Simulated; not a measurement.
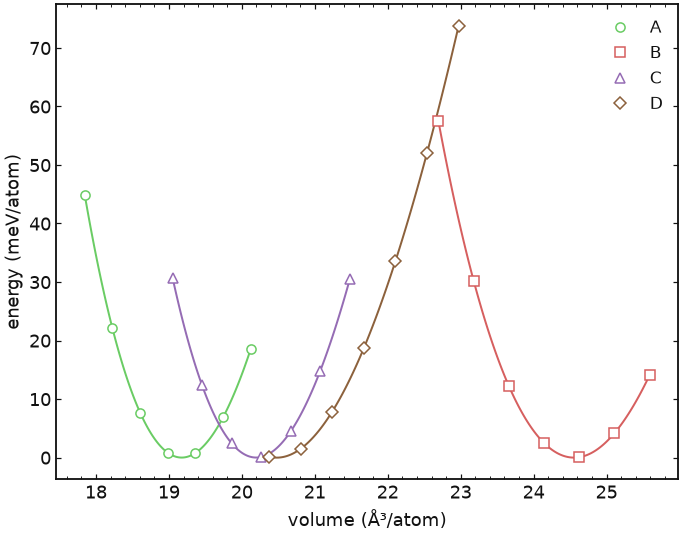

The figure shows the energy against volume, with one curve for each compound, for PtSe₂, TaS₂, Te₂Pt and TiSe₂ (all in space group P-3m1 (No. 164)). The labels are replaced by letters.

Computed with an electronic-structure code: all-electron LAPW DFT, no spin polarisation; energies at scaled volumes of the given cell, shape and fractions fixed, counted from the fit's minimum, third-order Birch-Murnaghan fit. Level: LDA.

occupations Fermi–Dirac; smearing width 0.05 eV; potentials all electron LAPW, scalar relativistic.

Question: Which letter stands for which compound?

Answer: A: TaS2; B: Te2Pt; C: PtSe2; D: TiSe2.

Note: spin-orbit coupling left out, heavy elements (Te2Pt, PtSe2); the atomic fractions, and in a volume scan the shape, are frozen while scaling, which makes layered, chain and framework solids too stiff.

Time and hardware: 4 timed runs behind this (LDA equation of state; inputs of 3 atoms) took 27 s to 3.5 min of wall time each, on 2 threads of various AMD EPYC and Intel Xeon processors. The hosts were shared, and the program was a development build.
